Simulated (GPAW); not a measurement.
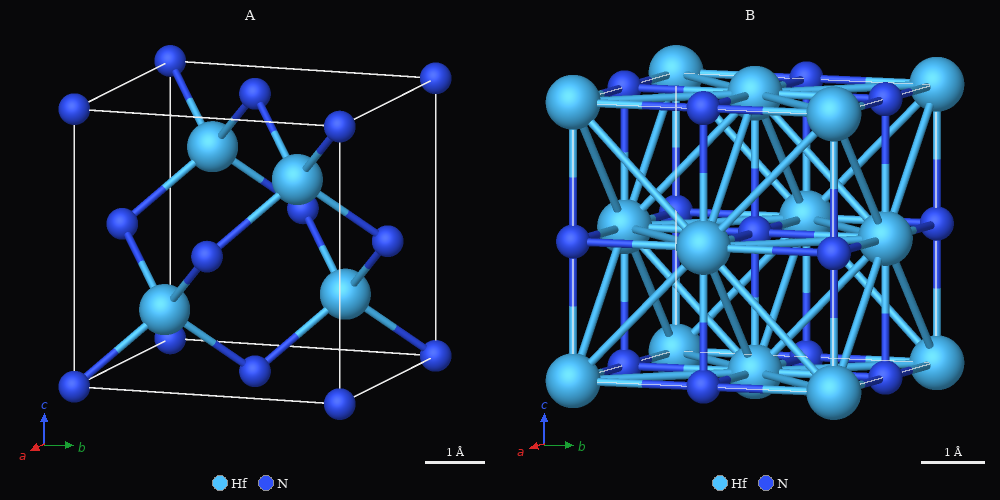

Two structures of HfN, each relaxed (cell and atoms) at zero pressure; conventional cells in solid outline, small ones repeated, each panel with its own scale. Alike in all runs: GPAW 26.7.0; functional PBEsol; dispersion D4; potentials PAW data sets generated in the run's folder for this functional; cutoff 800 eV; occupations fermi-dirac, width 0.05 eV; no spin polarisation; no spin-orbit coupling.

> Name the structure in each panel.

A: zinc blende type, F-43m; B: rock salt (NaCl type), Fm-3m.

> Which of these is lowest in energy, and how far above it do the others lie?

B, then A (+392 meV/atom), static energies at zero smearing.

> Collect the results in a table.

| panel | space group | E − E(lowest) (meV/atom) | volume (Å³/atom) |
| --- | --- | --- | --- |
| B | Fm-3m | 0 | 11.3 |
| A | F-43m | 392 | 14.3 |

The starts are database entries or structure types tried for this composition, and the most stable form need not be among them.

Caveat: the grids may change between steps; spin-orbit coupling is left out, which matters for Hf, if less for volumes and forces than for levels.

Timing: of two timed runs behind this (PBEsol+D4 cell relaxation; inputs of 2 atoms), the shorter needed 59 s of wall time and the longer 1.7 min, on one thread of AMD EPYC 9R45 (Zen 5) or Arm Neoverse V2. The hosts were shared with other jobs.
